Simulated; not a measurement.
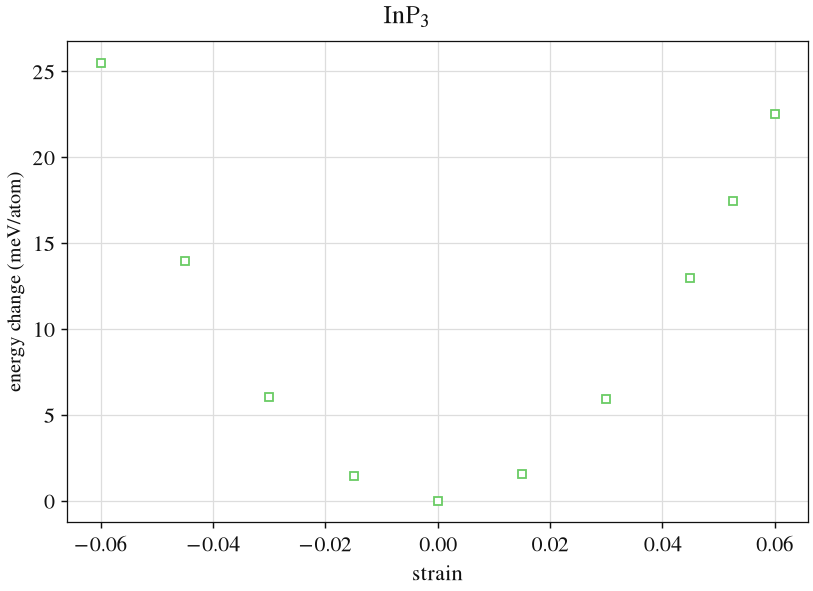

Method: homogeneous strain of a crystal along one Voigt pattern with engineering shear, fractional coordinates fixed, by plane-wave density functional theory with PAW datasets, free energies less that of the undisturbed cell; scalar-relativistic. Level: r2SCAN, no spin polarisation.

wave cutoff 500 eV; k mesh 6×6×6; occupations Gaussian; smearing width 0.15 eV; k shift (0, 0, 0) (mesh steps); start relaxed; strain pattern (0, 0, 1, 0, 0, 0) (xx yy zz yz xz xy with engineering shear).

The given structure:
```xyz
8
Lattice="3.7415 2.1602 3.3693 -3.7415 2.1602 3.3693 0.0000 -4.3203 3.3693" Properties=species:S:1:pos:R:3 pbc="T T T"
In    0.0000    0.0000    2.7316
In    0.0000    0.0000    7.3761
P     2.0713   -1.1958    6.2037
P     0.0000    2.3917    6.2037
P    -2.0713   -1.1958    6.2037
P    -2.0713    1.1958    3.9040
P     2.0713    1.1958    3.9040
P     0.0000   -2.3917    3.9040
```

Figure. Energy change against strain for InP₃, space group R-3m (No. 166).

The energy rises on both sides of the starting structure, which is therefore the lowest of these points. The energy change is 25.46 meV/atom at strain −0.0600 and 22.52 meV/atom at 0.0600; the lowest computed point is at strain 0.0000 (0.00 meV/atom). The slope of stress against strain at the start, which at zero pressure is the clamped-ion constant C33, is 104 GPa. The tensile stress at start is 0.031 GPa.

Time and hardware: 10 of the runs behind this (r2SCAN single point; inputs of 8 atoms) took 7.9 to 13 s of wall time each (median 11 s), on 2 threads of virtual AMD Turin (Zen 5). Launch command: `dft run input.yaml --threads 2 --pin off --max-ram 5120MiB --backend cpu --events-out ev --progress --plain --runs-dir out`. The hosts were shared with other jobs. The program was a development build.
